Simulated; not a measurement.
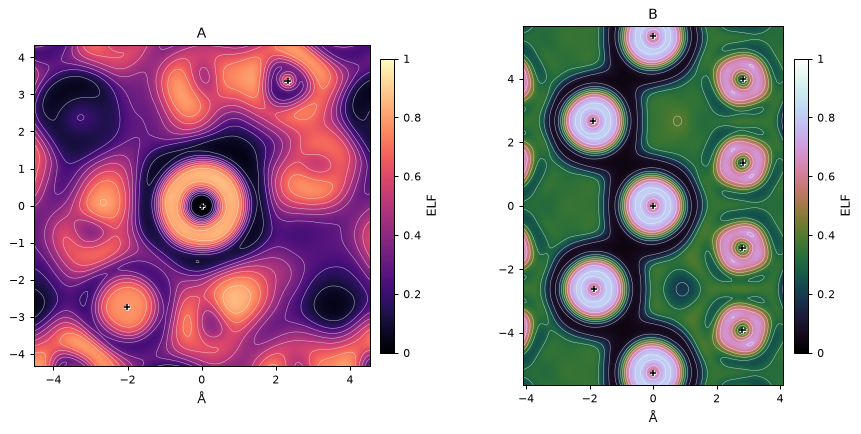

The ELF of 2 systems, each on a plane through atoms (crosses mark nuclei in the plane).

Theory: DFT r2SCAN, scalar-relativistic, plane waves, PAW.

System 1: La4CuSi15Rh5 (cell with a defect), the (100) plane of the calculation cell. Computed without spin polarisation.

```xyz
25
Lattice="-6.4101 -2.1367 -4.9285 2.1367 -6.4101 4.9285 -2.1367 6.4101 4.9285" Properties=species:S:1:pos:R:3 pbc="T T T"
Cu   -2.1373   -2.1563    6.2240
La   -2.1242    2.1272    4.8545
La   -6.4085   -2.1374    4.8535
La   -4.2804   -0.0109   -0.0746
La   -4.2714   -4.2929   -0.0735
Rh   -2.1345   -2.1470    1.4417
Rh   -2.1555    2.1371    1.4572
Rh   -0.0081   -0.0292    6.3863
Rh   -2.1150   -6.4320    1.4569
Rh   -6.3951    2.1469    1.4570
Si   -2.1347   -2.1476   -0.9407
Si   -0.0730   -4.1895    4.0127
Si   -0.0916   -0.0849    4.0142
Si   -4.1951   -0.1059    4.0135
Si   -4.1759   -4.2078    4.0128
Si   -2.1360   -4.2674    2.5494
Si   -2.1331   -0.0273    2.5494
Si    0.0322   -2.1482    7.4479
Si   -4.3107   -2.1450   -2.4075
Si   -6.4083   -0.0094    2.4979
Si   -4.2543   -2.1459    2.5501
Si   -4.2726    2.0859    2.5231
Si   -2.1329    0.0211    7.4472
Si   -6.4087   -0.0102   -2.4313
Si   -0.0141   -2.1486    2.5484
```

System 2: Yb8Ir15 (cell with a defect), the (11̄0) plane of the calculation cell. Built by placing these elements on a known structure type; computed without spin polarisation; no Hubbard U on the f states and no spin–orbit coupling.

```
Yb Ir
1.0
     7.49608    0.00000    0.00000
     0.00000   -7.49608    0.00000
     0.00000    0.00000   -7.49608
Yb Ir
8 15
Direct
  0.74841 0.75159 0.75159
  0.24836 0.25164 0.74836
  0.24836 0.74836 0.25164
  0.75164 0.25164 0.25164
  0.50159 0.99841 0.99841
  0.00164 0.49836 0.00164
  0.00164 0.00164 0.49836
  0.49836 0.49836 0.49836
  0.62500 0.87500 0.37500
  0.62500 0.37500 0.87500
  0.12500 0.87500 0.87500
  0.13327 0.12299 0.12299
  0.62500 0.62769 0.12231
  0.62500 0.12231 0.62769
  0.11673 0.62701 0.62701
  0.37701 0.36673 0.12299
  0.87231 0.87500 0.12231
  0.87299 0.38327 0.62701
  0.37769 0.87500 0.62769
  0.37701 0.12299 0.36673
  0.87299 0.62701 0.38327
  0.87231 0.12231 0.87500
  0.37769 0.62769 0.87500
```

Question: Match each panel to its system.

Answer: Panel A is system 1, La4CuSi15Rh5: the plane holds La, Rh and Si. Panel B is system 2, Yb8Ir15: the plane holds Yb and Ir. Ir–Ir (2.58 Å): the ELF is about 0.40 at the midpoint.

Of two timed runs behind this (r2SCAN relaxation; inputs of 23 to 25 atoms), the shorter took 2 min of wall time and the longer 6.6 min, on 8 threads of Arm Neoverse V2. Launch command: `dft run input.yaml --threads 8 --pin off --max-ram 14336MiB --backend cpu --events-out ev --progress --plain --runs-dir out`. The hosts were shared, and the program was a development build.
